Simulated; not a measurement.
## Geometry relaxation of Hf$_{2}$Pd (part 1 of 2)

System: Hf$_{2}$Pd (I4/mmm, 3 atoms in the cell).
Method: DFT r2SCAN, scalar-relativistic, plane waves, PAW, no spin polarisation.

The structure derives from an entry of the Crystallography Open Database.

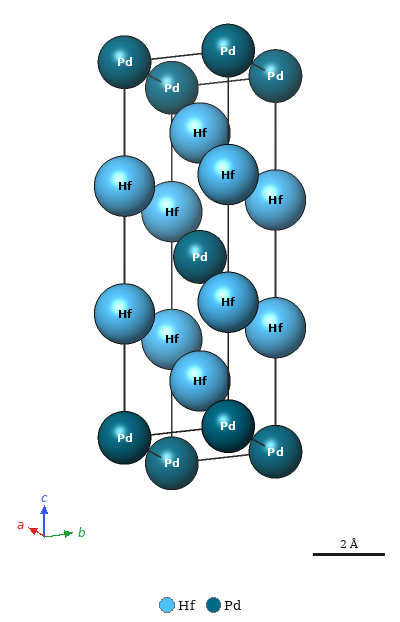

*The input geometry (spheres-only view of the cell 2 times as large as that of the calculation, set on its symmetry axes, seen at an oblique angle).*

### Input file
```yaml
crystal:
  lattice:
    - [-1.6255, 1.6255, 5.5305]
    - [1.6255, -1.6255, 5.5305]
    - [1.6255, 1.6255, -5.5305]
  atoms:
    - { symbol: Hf, position: [0.33, 0.33, 0.0] }
    - { symbol: Hf, position: [0.67, 0.67, 0.0] }
    - { symbol: Pd, position: [0.0, 0.0, 0.0] }
basis:
  ecutwfc: 500
kpoints:
  mp_grid: { grid: [8, 8, 8] }
hamiltonian:
  xc: r2scan
scf:
  occupations: { method: gaussian, width: 0.1 }
output:
  forces: true
  stress: true
  eigenvalues: true
relax:
  adjacent_minimum: "off"
  f_tol: 0.05
  max_steps: 80
  cell: { stress_tol: 0.5 }
```

Run on 1 thread of Arm Neoverse V1, 24 GiB of memory available, shared host.

Run as:
```bash
dft run input.yaml --threads 1 --pin off --max-ram 2560MiB --backend cpu --events-out ev --progress --plain --runs-dir out
```

### Output
```
basis.fft_grid_basis auto: the FFT boxes are laid along the combinations [[1, 0, 1], [0, 1, 1], [0, 0, 1]] of the cell's own vectors, 3.251, 3.251 and 5.989 Å long. The dense box has 24×24×45 points. Along the cell's own vectors, as sized, it would have 45×45×45, 3.52 times as many. Of the 16 symmetry operations that the crystal satisfies within crystal.symmetry.tolerance (time reversal apart; of a slab, those that keep its plane) the dense box along the cell's own vectors carries 16, and the one as laid loses 12 of those. basis.fft_grid_basis: typed keeps the cell's own vectors: state it where this run's energies or levels are differenced outside the engine with another run's, or held beside a run that keeps those vectors.
Engine: dft, aarch64-unknown-linux-gnu
Pseudopotentials: kind: paw
Pseudopotential: Hf, paw, valence charge 26, recommended cutoff 500 eV (meta_gga), Hf.paw
Pseudopotential: Pd, paw, valence charge 18, recommended cutoff 500 eV (meta_gga), Pd.paw
Functional definition: r2SCAN
  parameter k0 = 0.174
  parameter k1 = 0.065
  parameter a1 = 4.9479
  exchange = r2scan_x(k0 = k0, k1 = k1, a1 = a1)
  correlation = r2scan_c
Crystal: 3 atoms, lattice volume = 58.452 Å³
Basis set: ecut = 500 eV, 1461 PW (Γ), FFT grids on a1+a3, a2+a3, a3, exchange–correlation on 96×96×180 points (64 copies of the dense FFT grid, shifted against one another)
Bands: 42, of which v1, the nominal top of the filled ones, is band 35 counted from 1 (34 counted from 0)
Symmetry: 16 space group operations
Space group: I4/mmm (ITA 139), of the structure as read, at distance tolerance 3.9e-5 Å
k-points: 59 of 512
Non-local potential: Hf, projectors of the file, l = 0: 3, l = 1: 2, l = 2: 2, l = 3: 3
Non-local potential: Pd, projectors of the file, l = 0: 2, l = 1: 2, l = 2: 2, l = 3: 1
PAW form: soft (Blöchl's): semilocal exchange-correlation on the pseudo side does not see the compensation charge
PAW frozen core: Hf, regenerated for the run's functional (the file was generated under x = pbe(κ = 0.804, μ = 0.2195149727645171), c = pbe(β = 0.06672455060314922))
PAW frozen core: Pd, regenerated for the run's functional (the file was generated under x = pbe(κ = 0.804, μ = 0.2195149727645171), c = pbe(β = 0.06672455060314922))
PAW one-centre angular grid: Hf, 974 points (default); XC on 160 Gauss nodes
PAW one-centre angular grid: Pd, 590 points (default); XC on 160 Gauss nodes
Initial density: superposition of atomic densities (neutral atoms: chi_scale 0, normalization atom), corrected by the library's trained network
Initial wavefunctions: pseudopotential atomic-orbital guess
Functional: x = r2scan, c = r2scan; τ floored in thin density (d = 2e-4 eV/Å³)
SCF iter   1: F=—  HF=-38453.028238 eV  |F-HF|=—  |Δ(HF+E_count)|=         —  Δρ=1.18e-2  dr2=9.15e-2  dr2_τ=4.94e-2  ethr=1.77e-3  ⟨swp⟩=5.5  Hψ=8183  notcnv=0  defer=1
preconditioner: auto → Kerker (q_TF=auto, 2.812 Å⁻¹)  [metal: Δε(μ)=0.046 eV  Ē_g=16.454 eV  σ=0.100 eV  W_gap=0.26  n_scr=24 (ndim 8)  ℏωp=37.0 eV  f_vac=0.000  D(μ)=1.95/eV (n_scr^D=12)]
SCF iter   2: F=—  HF=-38453.071270 eV  |F-HF|=—  |Δ(HF+E_count)|=   4.30e-2  Δρ=5.58e-3  dr2=1.75e-2  dr2_τ=3.31e-3  ethr=1.31e-4  ⟨swp⟩=2.0  Hψ=5246  notcnv=0  defer=123
SCF iter   3: F=—  HF=-38453.070032 eV  |F-HF|=—  |Δ(HF+E_count)|=   1.24e-3  Δρ=4.11e-3  dr2=1.09e-2  dr2_τ=3.56e-4  ethr=2.50e-5  ⟨swp⟩=2.0  Hψ=3181  notcnv=0  defer=123
SCF iter   4: F=—  HF=-38453.071193 eV  |F-HF|=—  |Δ(HF+E_count)|=   1.16e-3  Δρ=1.32e-3  dr2=2.13e-3  dr2_τ=8.05e-5  ethr=1.55e-5  ⟨swp⟩=2.0  Hψ=2749  notcnv=0  defer=123
SCF iter   5: F=—  HF=-38453.071158 eV  |F-HF|=—  |Δ(HF+E_count)|=   3.42e-5  Δρ=4.58e-4  dr2=2.80e-4  dr2_τ=1.15e-5  ethr=3.04e-6  ⟨swp⟩=2.0  Hψ=2800  notcnv=0  defer=123
SCF iter   6: F=—  HF=-38453.071149 eV  |F-HF|=—  |Δ(HF+E_count)|=   9.70e-6  Δρ=3.34e-4  dr2=1.43e-4  dr2_τ=6.20e-6  ethr=4.01e-7  ⟨swp⟩=2.0  Hψ=3918  notcnv=0  defer=123
SCF iter   7: F=—  HF=-38453.071153 eV  |F-HF|=—  |Δ(HF+E_count)|=   4.19e-6  Δρ=8.82e-5  dr2=6.63e-6  dr2_τ=2.27e-7  ethr=2.05e-7  ⟨swp⟩=2.0  Hψ=2871  notcnv=0  defer=123
SCF iter   8: F=—  HF=-38453.071166 eV  |F-HF|=—  |Δ(HF+E_count)|=   1.32e-5  Δρ=2.29e-5  dr2=3.25e-7  dr2_τ=2.26e-8  ethr=9.47e-9  ⟨swp⟩=2.0  Hψ=4198  notcnv=0  defer=123
SCF iter   9: F=-38453.071166 eV  HF=-38453.071166 eV  |F-HF|=5.71e-8  |Δ(HF+E_count)|=   5.40e-8  Δρ=9.03e-6  dr2=9.13e-8  dr2_τ=3.53e-9  ethr=1.43e-10  ⟨swp⟩=8.8  Hψ=10821  notcnv=0
SCF 1 converged in 9 iterations: F = -38453.071166 eV  dr2 = 9.13e-8
  greatest PAW one-centre occupation: 1.003 electrons in one spin orbital (limit 2), on the Pd atom at site 2 (counted from 0), in its partial waves of l = 0
relax step   1: F+E_penalty+E_count = -38453.07116615 eV  Δ(F+E_penalty+E_count) = +0.000e0 eV  max|allowed force component| = 2.642e0 eV/Å  Δτ_max = 0.0000 Å  P = +0.490 GPa  Ω = 58.452 Å³  (9 SCF iters, dr2 threshold 1.00e-7 eV, accepted)
Crystal: 3 atoms, lattice volume = 58.480 Å³
Initial density: handed on by an earlier stage of this run
Initial wavefunctions: those handed on with the density
iter 1 solved again at ethr=2.97e-3 eV; its pass at ethr=3.10e-3 eV (dr2=2.08e0 eV) is discarded
SCF iter   1: F=—  HF=-38452.791960 eV  |F-HF|=—  |Δ(HF+E_count)|=         —  Δρ=2.85e-2  dr2=2.09e0  dr2_τ=6.61e0  ethr=2.97e-3  ⟨swp⟩=1.0  Hψ=10016  notcnv=0
preconditioner: auto → Kerker (q_TF=auto, 2.811 Å⁻¹)  [metal: Δε(μ)=0.014 eV  Ē_g=16.333 eV  σ=0.100 eV  W_gap=0.08  n_scr=24 (ndim 8)  ℏωp=37.0 eV  f_vac=0.000  D(μ)=2.62/eV (n_scr^D=24)]
SCF iter   2: F=—  HF=-38453.388678 eV  |F-HF|=—  |Δ(HF+E_count)|=   5.97e-1  Δρ=1.39e-2  dr2=3.70e-1  dr2_τ=8.19e-3  ethr=2.97e-3  ⟨swp⟩=2.4  Hψ=4170  notcnv=0
SCF iter   3: F=—  HF=-38453.359843 eV  |F-HF|=—  |Δ(HF+E_count)|=   2.88e-2  Δρ=6.10e-3  dr2=1.12e-1  dr2_τ=2.48e-3  ethr=5.29e-4  ⟨swp⟩=2.0  Hψ=3277  notcnv=0  defer=107
SCF iter   4: F=—  HF=-38453.345454 eV  |F-HF|=—  |Δ(HF+E_count)|=   1.44e-2  Δρ=2.99e-3  dr2=1.80e-2  dr2_τ=2.12e-4  ethr=1.61e-4  ⟨swp⟩=2.0  Hψ=2839  notcnv=0  defer=107
SCF iter   5: F=—  HF=-38453.342222 eV  |F-HF|=—  |Δ(HF+E_count)|=   3.23e-3  Δρ=1.21e-3  dr2=8.19e-4  dr2_τ=1.71e-4  ethr=2.58e-5  ⟨swp⟩=2.1  Hψ=3996  notcnv=0  defer=107
SCF iter   6: F=—  HF=-38453.342009 eV  |F-HF|=—  |Δ(HF+E_count)|=   2.13e-4  Δρ=6.51e-4  dr2=2.23e-4  dr2_τ=2.52e-5  ethr=1.17e-6  ⟨swp⟩=2.0  Hψ=4458  notcnv=0  defer=107
SCF iter   7: F=—  HF=-38453.341864 eV  |F-HF|=—  |Δ(HF+E_count)|=   1.45e-4  Δρ=2.87e-4  dr2=1.13e-4  dr2_τ=2.23e-6  ethr=3.19e-7  ⟨swp⟩=2.0  Hψ=4393  notcnv=0  defer=107
SCF iter   8: F=—  HF=-38453.341859 eV  |F-HF|=—  |Δ(HF+E_count)|=   4.54e-6  Δρ=5.93e-5  dr2=1.51e-6  dr2_τ=9.59e-8  ethr=1.61e-7  ⟨swp⟩=2.0  Hψ=3829  notcnv=0  defer=107
SCF iter   9: F=—  HF=-38453.341860 eV  |F-HF|=—  |Δ(HF+E_count)|=   6.05e-7  Δρ=2.17e-5  dr2=5.78e-7  dr2_τ=1.66e-8  ethr=4.29e-10  ⟨swp⟩=9.5  Hψ=11101  notcnv=0
SCF iter  10: F=-38453.341860 eV  HF=-38453.341860 eV  |F-HF|=3.07e-9  |Δ(HF+E_count)|=   2.74e-8  Δρ=4.71e-6  dr2=1.69e-8  dr2_τ=9.76e-10  ethr=4.29e-10  ⟨swp⟩=4.8  Hψ=9540  notcnv=0
the search or the solves at the SCF's close seem to have found levels that the self-consistency loop had missed (the run counts 3). By its estimate they hold under 1e-12 electrons; where the run keeps them, the occupations were computed again with them
SCF 2 converged in 10 iterations: F = -38453.341860 eV  dr2 = 1.69e-8
relax step   2: F+E_penalty+E_count = -38453.34185966 eV  Δ(F+E_penalty+E_count) = -2.707e-1 eV  max|allowed force component| = 1.190e0 eV/Å  Δτ_max = 0.1951 Å  P = -0.777 GPa  Ω = 58.480 Å³  energy of the carried Pulay correction = -1.599e-5 eV  (10 SCF iters, dr2 threshold 3.00e-7 eV, accepted)
Crystal: 3 atoms, lattice volume = 58.321 Å³
Basis set: ecut = 500 eV, 1459 PW (Γ), FFT grids on a1+a3, a2+a3, a3, exchange–correlation on 96×96×180 points (64 copies of the dense FFT grid, shifted against one another)
iter 1 solved again at ethr=1.94e-4 eV; its pass at ethr=3.10e-3 eV (dr2=1.35e-1 eV) is discarded
SCF iter   1: F=—  HF=-38453.150407 eV  |F-HF|=—  |Δ(HF+E_count)|=         —  Δρ=7.65e-3  dr2=1.37e-1  dr2_τ=6.28e-1  ethr=1.94e-4  ⟨swp⟩=1.0  Hψ=10463  notcnv=0
preconditioner: auto → Kerker (q_TF=auto, 2.813 Å⁻¹)  [metal: Δε(μ)=0.075 eV  Ē_g=16.326 eV  σ=0.100 eV  W_gap=0.38  n_scr=24 (ndim 8)  ℏωp=37.0 eV  f_vac=0.000  D(μ)=1.68/eV (n_scr^D=10)]
SCF iter   2: F=—  HF=-38453.431009 eV  |F-HF|=—  |Δ(HF+E_count)|=   2.81e-1  Δρ=4.53e-3  dr2=4.80e-2  dr2_τ=3.56e-4  ethr=1.94e-4  ⟨swp⟩=2.0  Hψ=4897  notcnv=0
SCF iter   3: F=—  HF=-38453.424771 eV  |F-HF|=—  |Δ(HF+E_count)|=   6.24e-3  Δρ=2.46e-3  dr2=5.29e-3  dr2_τ=4.41e-4  ethr=6.86e-5  ⟨swp⟩=2.8  Hψ=4528  notcnv=0
SCF iter   4: F=—  HF=-38453.423166 eV  |F-HF|=—  |Δ(HF+E_count)|=   1.60e-3  Δρ=1.35e-3  dr2=2.13e-3  dr2_τ=7.05e-5  ethr=7.55e-6  ⟨swp⟩=2.3  Hψ=4174  notcnv=0
SCF iter   5: F=—  HF=-38453.422954 eV  |F-HF|=—  |Δ(HF+E_count)|=   2.12e-4  Δρ=7.25e-4  dr2=5.19e-4  dr2_τ=4.74e-5  ethr=3.04e-6  ⟨swp⟩=3.0  Hψ=4581  notcnv=0
SCF iter   6: F=—  HF=-38453.422872 eV  |F-HF|=—  |Δ(HF+E_count)|=   8.24e-5  Δρ=4.49e-4  dr2=1.32e-4  dr2_τ=1.37e-5  ethr=7.41e-7  ⟨swp⟩=2.0  Hψ=4210  notcnv=0
SCF iter   7: F=—  HF=-38453.422852 eV  |F-HF|=—  |Δ(HF+E_count)|=   1.94e-5  Δρ=1.11e-4  dr2=8.97e-6  dr2_τ=2.57e-7  ethr=1.88e-7  ⟨swp⟩=2.0  Hψ=2966  notcnv=0
SCF iter   8: F=—  HF=-38453.422854 eV  |F-HF|=—  |Δ(HF+E_count)|=   1.45e-6  Δρ=2.96e-5  dr2=7.21e-7  dr2_τ=2.31e-8  ethr=1.28e-8  ⟨swp⟩=2.4  Hψ=3889  notcnv=0
SCF iter   9: F=-38453.422854 eV  HF=-38453.422854 eV  |F-HF|=1.01e-7  |Δ(HF+E_count)|=   1.15e-7  Δρ=1.44e-5  dr2=1.60e-7  dr2_τ=9.48e-9  ethr=4.29e-10  ⟨swp⟩=7.1  Hψ=10501  notcnv=0
SCF 3 converged in 9 iterations: F = -38453.422854 eV  dr2 = 1.60e-7
relax step   3: F+E_penalty+E_count = -38453.42285368 eV  Δ(F+E_penalty+E_count) = -8.099e-2 eV  max|allowed force component| = 7.252e-2 eV/Å  Δτ_max = 0.0602 Å  P = -1.074 GPa  Ω = 58.321 Å³  energy of the carried Pulay correction = +7.338e-5 eV  (9 SCF iters, dr2 threshold 3.00e-7 eV, accepted)
Crystal: 3 atoms, lattice volume = 57.888 Å³
Basis set: ecut = 500 eV, 1451 PW (Γ), FFT grids on a1+a3, a2+a3, a3, exchange–correlation on 96×96×180 points (64 copies of the dense FFT grid, shifted against one another)
iter 1 solved again at ethr=3.31e-5 eV; its pass at ethr=3.10e-3 eV (dr2=2.32e-2 eV) is discarded
SCF iter   1: F=—  HF=-38453.419113 eV  |F-HF|=—  |Δ(HF+E_count)|=         —  Δρ=3.79e-3  dr2=2.26e-2  dr2_τ=1.07e-2  ethr=3.31e-5  ⟨swp⟩=1.7  Hψ=9223  notcnv=0
preconditioner: auto → Kerker (q_TF=auto, 2.816 Å⁻¹)  [metal: Δε(μ)=0.012 eV  Ē_g=16.317 eV  σ=0.100 eV  W_gap=0.07  n_scr=24 (ndim 8)  ℏωp=37.2 eV  f_vac=0.000  D(μ)=1.55/eV (n_scr^D=10)]
SCF iter   2: F=—  HF=-38453.426975 eV  |F-HF|=—  |Δ(HF+E_count)|=   7.86e-3  Δρ=1.53e-3  dr2=2.42e-3  dr2_τ=4.45e-4  ethr=3.23e-5  ⟨swp⟩=2.0  Hψ=2971  notcnv=0
SCF iter   3: F=—  HF=-38453.426792 eV  |F-HF|=—  |Δ(HF+E_count)|=   1.84e-4  Δρ=8.21e-4  dr2=1.41e-3  dr2_τ=2.03e-5  ethr=3.45e-6  ⟨swp⟩=2.4  Hψ=4467  notcnv=0
SCF iter   4: F=—  HF=-38453.426636 eV  |F-HF|=—  |Δ(HF+E_count)|=   1.55e-4  Δρ=2.95e-4  dr2=1.29e-4  dr2_τ=7.98e-6  ethr=2.01e-6  ⟨swp⟩=3.0  Hψ=4425  notcnv=0
SCF iter   5: F=—  HF=-38453.426587 eV  |F-HF|=—  |Δ(HF+E_count)|=   4.98e-5  Δρ=1.66e-4  dr2=2.12e-5  dr2_τ=7.99e-7  ethr=1.85e-7  ⟨swp⟩=2.0  Hψ=3830  notcnv=0
SCF iter   6: F=—  HF=-38453.426587 eV  |F-HF|=—  |Δ(HF+E_count)|=   6.94e-8  Δρ=3.79e-5  dr2=9.43e-7  dr2_τ=1.56e-7  ethr=3.03e-8  ⟨swp⟩=2.0  Hψ=3005  notcnv=0
SCF iter   7: F=-38453.426587 eV  HF=-38453.426587 eV  |F-HF|=1.27e-7  |Δ(HF+E_count)|=   4.37e-8  Δρ=1.25e-5  dr2=1.50e-7  dr2_τ=9.74e-9  ethr=4.29e-10  ⟨swp⟩=6.4  Hψ=11427  notcnv=0
SCF 4 converged in 7 iterations: F = -38453.426587 eV  dr2 = 1.50e-7
relax step   4: F+E_penalty+E_count = -38453.42658656 eV  Δ(F+E_penalty+E_count) = -3.733e-3 eV  max|allowed force component| = 2.883e-2 eV/Å  Δτ_max = 0.0052 Å  P = -0.124 GPa  Ω = 57.888 Å³  energy of the carried Pulay correction = +3.184e-4 eV  (7 SCF iters, dr2 threshold 3.00e-7 eV, accepted)
Crystal: 3 atoms, lattice volume = 57.760 Å³
Basis set: ecut = 500 eV, 1467 PW (Γ), FFT grids on a1+a3, a2+a3, a3, exchange–correlation on 96×96×180 points (64 copies of the dense FFT grid, shifted against one another)
iter 1 solved again at ethr=4.25e-6 eV; its pass at ethr=3.10e-3 eV (dr2=2.98e-3 eV) is discarded
```

Run time: the r2SCAN cell relaxation behind this (3 atoms in its input) took 2 min of wall time on one thread of Arm Neoverse V1. The machine was shared with other jobs. The program was a development build.
